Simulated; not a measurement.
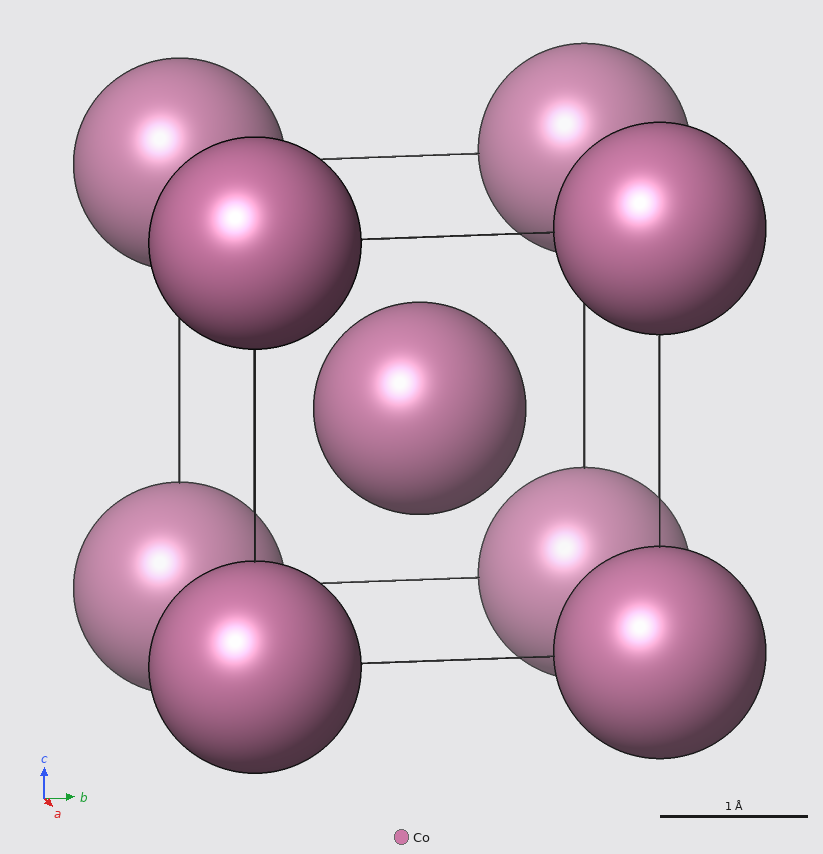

The figure gives a spheres-only picture of the atoms, viewed slightly off an axis. Thin lines show the conventional unit cell, with boundary atoms drawn in all their periodic places.

The cell is given by a = 2.805 Å, b = 2.805 Å, c = 2.945 Å, α = 90.00°, β = 90.00°, γ = 90.00°.

**How many atoms make up the cell?**

2 (cobalt), counting shared atoms by their share.

**Lattice type?**

Body-centred tetragonal.

**State the space group and its number.**

I4/mmm (No. 139), with Co on 2a.

The starting point was a structure listed in the Materials Project. The cell was then strained or its atoms displaced on purpose. It was the input of a calculation with the program.

At this level of theory the cell isn't at rest (stretched, at -17 GPa), so its distances can differ from those at equilibrium, the more so the softer the solid.

The PBEsol single point behind this took 62 s (wall time) on one thread (processor not recorded). The program was a development build.
